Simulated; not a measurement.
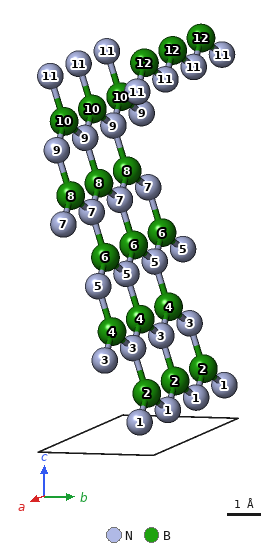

This is a (1 1 1) slab of BN as cut from the relaxed bulk. The picture is a ball-and-stick view of the 3 × 1 repeat of the cell, outlined in the plane, without the vacuum, seen slightly off an axis.

Level of theory: DFT PBE+D3(BJ), scalar-relativistic, plane waves, PAW. Set-up: plane-wave cutoff 420 eV; occupations gaussian; no spin polarisation. The k-mesh is chosen for each cell (12×12×12, 11×8×1). Smearing widths differ between the runs.

Now this is done to it. The atoms of the slab are relaxed at the bulk's in-plane cell.

Predict the response.

The surface energy (mean of the two faces) falls from 6.24 to 6.10 J/m². The top spacing, between the B and N planes, goes from 0.69 to 0.69 Å (−0.1 %), the bottom one (N to B) from 0.69 to 0.58 Å (−16.2 %). The cell doesn't change. The atom that moves furthest relative to the structure's centre is B12 (0.22 Å at 74° to the normal (+c side)). By element the largest moves are B 0.22 Å, N 0.14 Å. Among the bonded contacts that change: B–N 1.447 → 1.394 to 1.517 Å.

Drawn alike, the variant:

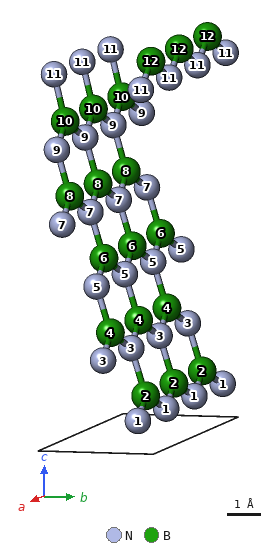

Wall-clock times with 12 atoms in the input, where recorded: PBE+D3(BJ) single point, 29 s; PBE+D3(BJ) relaxation, 2 min. They ran on one thread of Intel Xeon Platinum 8559C (Emerald Rapids). This isn't a like-for-like benchmark. The hosts were shared with other jobs. The program was a development build.
